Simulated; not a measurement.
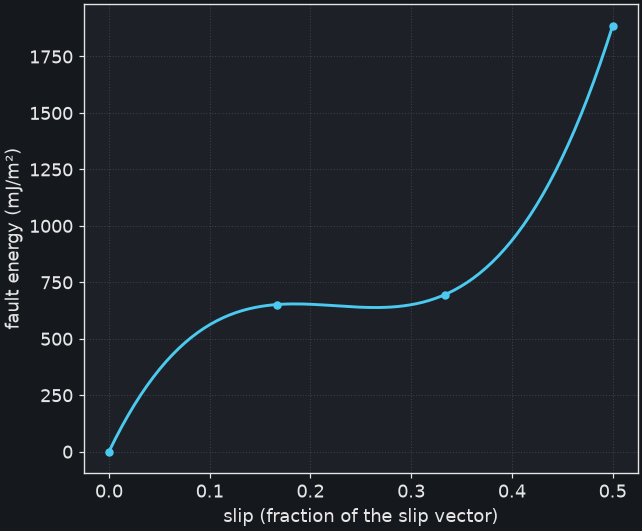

Plotted: fault energy against slip.

How it was computed, with an electronic-structure code: rigid slide of a crystal across a plane by tilting cell vector c, one fault a cell, unrelaxed, by plane-wave density functional theory with PAW datasets, free energies less that of the undisturbed cell; scalar-relativistic. Level: r2SCAN, no spin polarisation.

Q: For which of these solids was it computed?
A. Sn, I4/mmm (No. 139), 27.3 Å³/atom
B. AlNi₂, P-3m1 (No. 164), 11.2 Å³/atom
C. Si₂Mo, P6_222 (No. 180), 13.3 Å³/atom
D. Ti₂AlC, P6_3/mmc (No. 194), 13.9 Å³/atom

A: D, Ti₂AlC: fault energy from 0.0 mJ/m² to 1885.9 mJ/m². The others give: Sn, fault energy from 0.0 mJ/m² to 142.5 mJ/m²; Si₂Mo, fault energy from 0.0 mJ/m² to 2637.4 mJ/m²; AlNi₂, fault energy from 0.0 mJ/m² to 10625.6 mJ/m².

For AlNi₂, limits of the calculation: atoms far too close at some points of the scan; no spin polarisation, a magnetic state may lie lower.

For Si₂Mo, limits of the calculation: narrow smearing for a metal; odd k mesh can miss points on the zone edge.

Timing: 20 of the runs behind this (r2SCAN single point; inputs of 4 to 18 atoms) took 14 s to 5.5 min of wall time each (median 95 s), on 2 threads of AMD EPYC 9R45 (Zen 5) or Intel Xeon Platinum 8259CL (Skylake/Cascade Lake). The hosts were shared with other jobs. The program was a development build.
